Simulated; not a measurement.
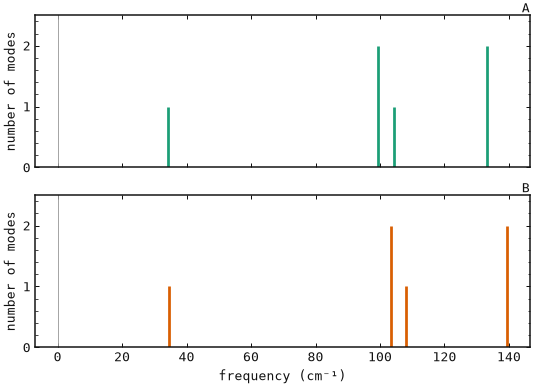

The figure compares two calculations of the zone-centre optical phonon frequencies (the three acoustic modes are left out). The first is for NaHg₂, space group P6/mmm (No. 191).

The given structure:
```yaml
crystal:
  lattice:
    - [4.98028, 0.00000, 0.00000]
    - [-2.49014, 4.31305, 0.00000]
    - [0.00000, 0.00000, 3.12353]
  atoms:
    - { symbol: Na, position: [0.00000, 0.00000, 0.00000] }
    - { symbol: Hg, position: [0.33333, 0.66667, 0.50000] }
    - { symbol: Hg, position: [0.66667, 0.33333, 0.50000] }
```

How it was computed, with an electronic-structure code: harmonic phonon frequencies at the zone centre with atoms at rest in the given cell, without the long-range term of polar modes, the three translations left out, imaginary frequencies are negative; plane waves with PAW datasets, Γ-centred k mesh. Level: LDA, no spin polarisation.

```tsv
setting	value
wave cutoff	420 eV
k mesh	12×12×14
occupations	Fermi–Dirac
smearing width	0.15 eV
volume relative to the relaxed cell	1.02
phonon method	linear response
```

In the second, the cell is compressed by 2.0 % in volume, to 21.93 Å³/atom, with its shape relaxed.

Q: Which of A and B is the second calculation, and what did the change do?

A: B. The highest mode rises from 133.3 to 139.5 cm⁻¹ (+4.7 %) and the lowest optical mode rises from 34.1 to 34.5 cm⁻¹ (+1.2 %). The shift of the highest mode amounts to a Grüneisen parameter of 2.30.

For both, limits of the calculation: metal sensitive to the k mesh.

Timing: of two timed runs behind this (LDA phonon), the shorter took 4.5 min of wall time and the longer 5 min, on one thread of Arm Neoverse V1 or Arm Neoverse V2. Launch command: `dft run input.yaml --threads 1 --pin off --max-ram 3072MiB --backend cpu --events-out ev --progress --plain --runs-dir out`. The hosts were shared, so the times are rough. The program was a development build.
